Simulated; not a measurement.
A series of calculations on ZrS₂

## 1. Relaxation

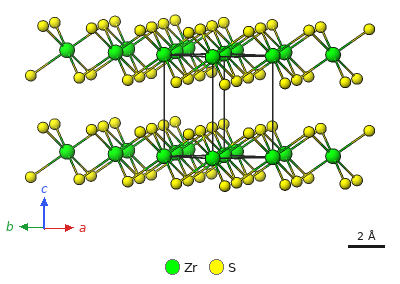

Starting structure of a crystal of ZrS2 (set up in P-3m1). The picture is a ball-and-stick view of the cell of the calculation, repeated 2 × 3 × 1 with one cell outlined, seen from a free direction.

Case: volume × 0.94, shape and atoms relaxed.

Method: DFT PBEsol, scalar-relativistic, plane waves, PAW.

Input
```yaml
crystal:
  lattice:
    - [3.5762989503, 0.0, 0.0]
    - [-1.7881494752, 3.0971657425, 0.0]
    - [0.0, 0.0, 5.6927334577]
  atoms:
    - { symbol: Zr, position: [0.0, 0.0, 0.0] }
    - { symbol: S, position: [0.6666666667, 0.3333333333, 0.7467205601] }
    - { symbol: S, position: [0.3333333333, 0.6666666667, 0.2532794399] }
basis:
  ecutwfc: 420
kpoints:
  mp_grid: { grid: [12, 12, 6] }
hamiltonian:
  xc: pbesol
scf:
  occupations: { method: gaussian, width: 0.02 }
output:
  forces: true
  stress: true
  eigenvalues: true
relax:
  adjacent_minimum: "off"
  f_tol: 0.01
  max_steps: 30
  cell: { stress_tol: 0.1, fix: [volume] }
```

Run as
```bash
dft run input.yaml --threads 1 --pin off --max-ram 2560MiB --backend cpu --events-out ev --progress --plain --runs-dir out
```

**What does the optimiser find from here?**

The largest moves relative to the cell, 0.035 Å, are those of S2 and S3. S2 goes along −c. Zr stays in place. The drawn cell changes at constant volume: a = b 3.576 → 3.595 Å (+0.5 %), c 5.693 → 5.633 Å (−1.0 %). Near-neighbour distances that change, for instance: Zr1–S2 2.518 → 2.539 Å. The space group stays P-3m1 (No. 164). Over 3 accepted moves (4 points after the start) the energy falls by 5.0 meV per atom. The largest force component goes from 0.39 to 0.00035 eV/Å. Pressure: 4.13 GPa at the start and 1.76 GPa at the end. The SCF was repeated once at an unchanged geometry on a basis and grid sized afresh for the cell, which shifted the energy by less than 0.05 meV per atom at most.

The end point in the same view:

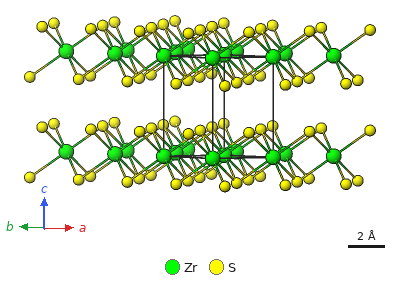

Limits of the set-up: without a dispersion correction the spacing of layers or molecules that only dispersion holds together is unreliable.

## 2. Relaxation

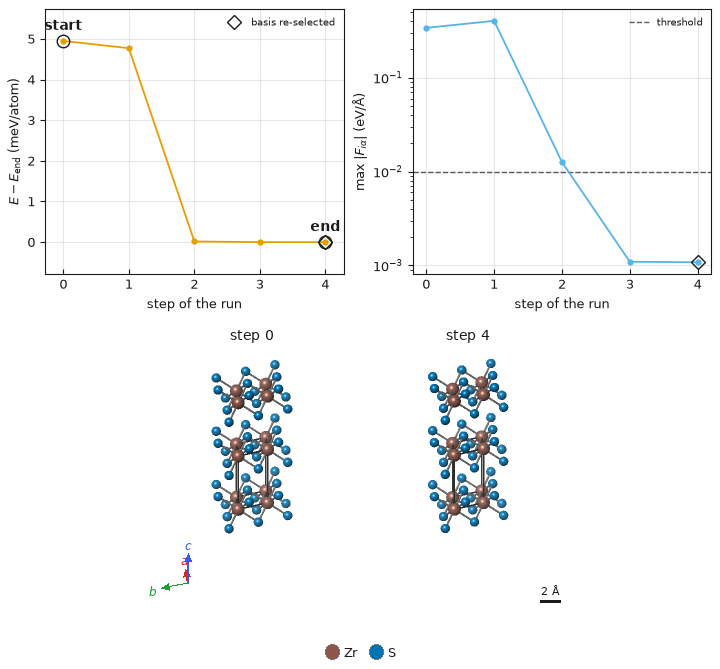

First and last geometry of a relaxation of crystalline ZrS$_{2}$ (set up in P-3m1), with the history of the run. The picture is a ball-and-stick view of the cell of the calculation, repeated 1 × 1 × 2 with one cell outlined, seen from a free direction.

Case: volume × 1.03, shape and atoms relaxed.

Method: DFT PBEsol, scalar-relativistic, plane waves, PAW.

Input
```yaml
crystal:
  lattice:
    - [3.6632890046, 0.0, 0.0]
    - [-1.8316445023, 3.1725013394, 0.0]
    - [0.0, 0.0, 5.9450496595]
  atoms:
    - { symbol: Zr, position: [0.0, 0.0, 0.0] }
    - { symbol: S, position: [0.6666666667, 0.3333333333, 0.7531560981] }
    - { symbol: S, position: [0.3333333333, 0.6666666667, 0.2468439019] }
basis:
  ecutwfc: 420
kpoints:
  mp_grid: { grid: [12, 12, 6] }
hamiltonian:
  xc: pbesol
scf:
  occupations: { method: gaussian, width: 0.02 }
output:
  forces: true
  stress: true
  eigenvalues: true
relax:
  adjacent_minimum: "off"
  f_tol: 0.01
  max_steps: 30
  cell: { stress_tol: 0.1, fix: [volume] }
```

Run as
```bash
dft run input.yaml --threads 1 --pin off --max-ram 2560MiB --backend cpu --events-out ev --progress --plain --runs-dir out
```

What do the curves and the structures tell?

Answer. It converged. The largest moves relative to the cell, 0.039 Å, are those of S2 and S3. S2 goes along +c. Zr stays in place. The drawn cell changes at constant volume: a = b 3.663 → 3.636 Å (−0.7 %), c 5.945 → 6.035 Å (+1.5 %). Near-neighbour distances that change, for instance: Zr1–S2 2.574 → 2.551 Å. The space group stays P-3m1 (No. 164). Over 3 accepted moves (4 points after the start) the energy falls by 4.9 meV per atom. Largest force component: 0.34 eV/Å at the start, 0.0011 eV/Å at the end. Pressure: −2.71 GPa at the start and −0.39 GPa at the end. At 1 point the geometry stayed and the basis and grid were re-selected for the new cell (energy shift of less than 0.05 meV per atom at most each time).

Limits of the set-up: without a dispersion correction the spacing of layers or molecules that only dispersion holds together is unreliable.

## 3. A change

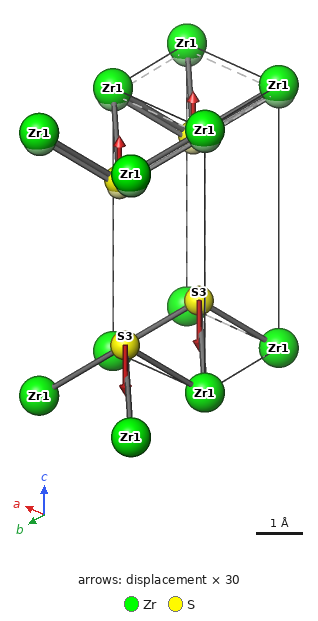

Crystalline ZrS2 (set up in P-3m1), drawn pale, and a changed version of it, drawn solid. The red arrows show how the atoms are displaced (without the part that the change of the cell carries along), magnified 30 times. Style: ball-and-stick. Shown: the cell of the calculation, repeated 1 × 2 × 1 with one cell outlined, from a free direction.

The calculation used DFT PBEsol, scalar-relativistic, plane waves, PAW. (plane-wave cutoff 420 eV; k-point mesh 12 × 12 × 6; occupations gaussian; smearing width 0.02 eV; no spin polarisation)

What was done to the structure, and with what result?

The volume is changed by +3.0 %. The cell's shape and the atoms are relaxed at that volume. The energy changes by less than 1 meV per atom. The pressure goes from 0.0 to −0.4 GPa. Cell: a = b 3.627 → 3.636 Å (+0.2 %), c 5.887 → 6.035 Å (+2.5 %). Volume +3.0 %. The largest moves relative to the cell, 0.039 Å, are those of S atoms. Zr stays in place. The space group stays P-3m1 (No. 164).

Limits of the set-up: without a dispersion correction the spacing of layers or molecules that only dispersion holds together is unreliable.

Wall times with 3 atoms in the input: PBEsol fixed-volume relaxation (2 runs), 51 to 59 s each; PBEsol single point, 69 s. They ran on one thread of Arm Neoverse N1. Each time covers all that its run computed. The hosts were shared, so the times are rough. The program was a development build.
